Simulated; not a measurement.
Take the following structure.

```yaml
crystal:
  lattice:
    - [3.16914, -0.00765, 0.05254]
    - [-0.00765, 3.09805, -0.13804]
    - [0.05254, -0.13804, 3.23792]
  atoms:
    - { symbol: W, position: [0.00000, 0.00000, 0.00000] }
    - { symbol: W, position: [0.50000, 0.50000, 0.50000] }
```

Question: Characterise the structure given above.

Answer: The element is tungsten. Strictly the space group is P-1 (No. 2, within 0.01 Å). It is a distorted form of a body-centred cubic structure, space group Im-3m (No. 229) within 0.25 Å: body-centred cubic (W type). The cell holds two atoms. The coordination shell of W holds eight W in a distorted cubic arrangement at 2.64 to 2.86 Å. Some metal-metal contacts may not be counted. The bonds build a three-dimensional framework.

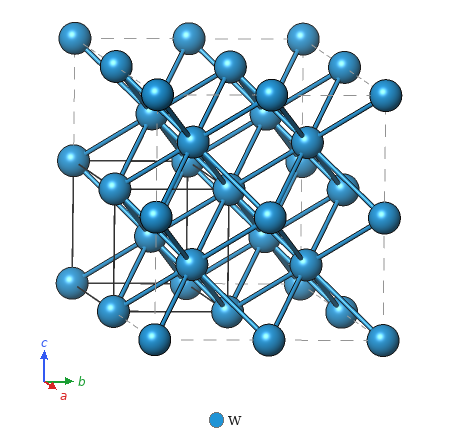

The image is a ball-and-stick drawing of a crystal, viewed slightly off an axis. A 2×2×2 array of cells is drawn; the drawn cell (a repeat of the simulation cell) has the solid edges. Colours: tungsten blue.

The structure was taken from a measured structure from the Crystallography Open Database. The cell was then strained or its atoms displaced on purpose. The atoms were relaxed in a fixed cell with DFT r2SCAN, scalar-relativistic, plane waves, PAW.

Cost: the r2SCAN relaxation behind this needed 31 s of wall time on 2 threads of Intel Xeon Platinum 8488C (Sapphire Rapids), with a peak memory of 1.1 GiB. Command: `dft run input.yaml --threads 2 --pin off --max-ram 5120MiB --backend cpu --events-out ev --progress --plain --runs-dir out`. The host was shared, so the time is rough. The program was a development build.
